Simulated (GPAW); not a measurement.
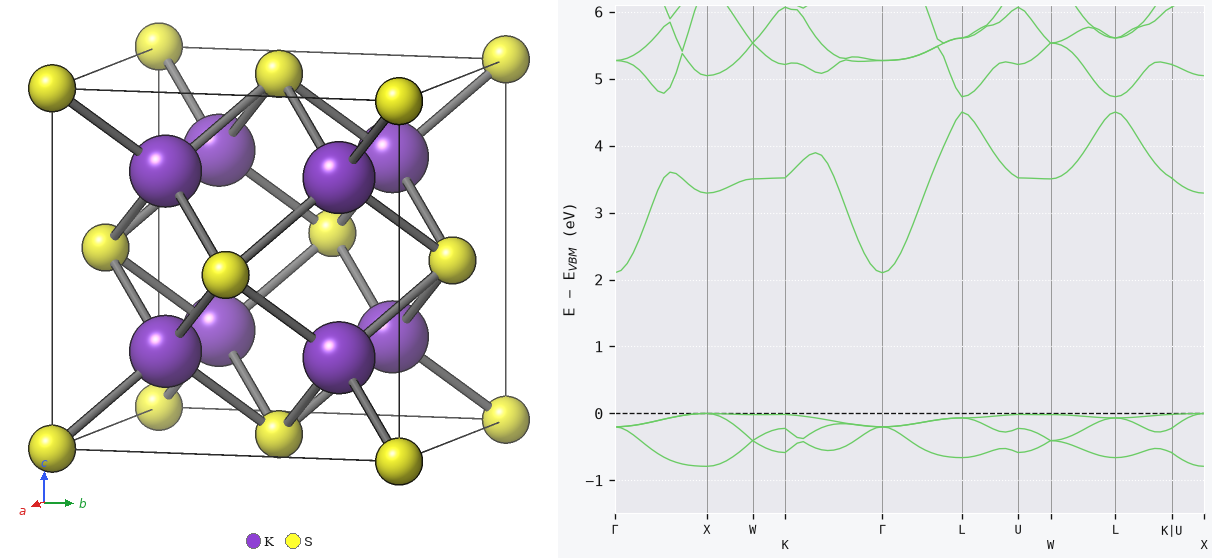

Band structure of antifluorite-type K₂S, space group Fm-3m (No. 225), 3 atoms in the primitive cell (cubic a = 7.414 Å), beside the structure. Method: LDA, the program's PAW data sets (release 1.2.1) made for this functional, no spin polarisation, no spin-orbit coupling, 6×6×6 k mesh, 600 eV cutoff, Fermi-Dirac smearing of 0.05 eV (GPAW 26.7.0). Energies are counted from the top of the valence band.

A semiconductor. The gap along this path is 2.10 eV and indirect, from the valence-band top at X to the conduction-band bottom at Γ; the smallest direct gap is 2.30 eV, at Γ. At K the top valence band lies only 0.02 eV lower. Two bands meet at the valence-band top at X: it is doubly degenerate (spin aside). The top valence band spans 0.2 eV and the lowest conduction band 2.4 eV; the flat valence band points to heavy, poorly mobile holes. The direct gaps are 4.57 eV at L, 3.53 eV at U and 3.52 eV at W.

LDA, GGA and most meta-GGA functionals understate gaps. The cell is a database's computed one.

Time and hardware: a run of the LDA band structure behind this (3 atoms in its input) needed 1.7 min of wall time on one thread of Intel Xeon 6975P-C (Granite Rapids). The host was shared, so the time is rough.
